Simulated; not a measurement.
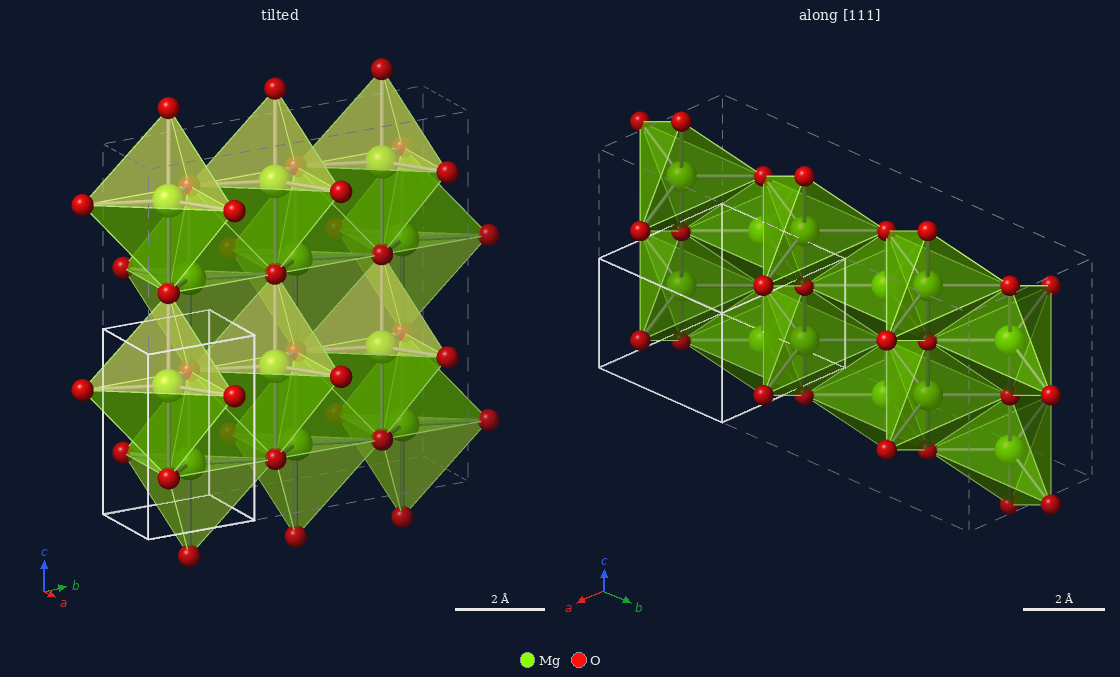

Shown here is a polyhedral view of the crystal, taken slightly off an axis and along [111]. One conventional unit cell is drawn solid; the view covers 1×3×2 cells. Some atoms of the next cells are drawn as well.

Notes on the structure:

- The formula is MgO.
- It is primitive hexagonal, space group P6_3/mmc (No. 194).
- Cell content 2 Mg, 2 O; Z = 2.
- The polyhedra are MgO5 trigonal bipyramids; they share corners and edges.
- Around each Mg lie five O in a trigonal bipyramidal arrangement at about 2.0 to 2.1 Å. The O atoms are each bonded to five Mg in a trigonal bipyramidal arrangement at about 2.0 to 2.1 Å.
- The bonds build a three-dimensional framework.

The structure comes from a structure listed in the Materials Project. Earlier steps of the study may have refined or changed the cell and positions. The program was used for an electronic-structure calculation on it.

Time and hardware: the PBE single point behind this (4 atoms in its input) needed 48 s of wall time on one thread of Intel Xeon Platinum 8375C (Ice Lake). The host was shared, so the time is rough. The program was a development build.
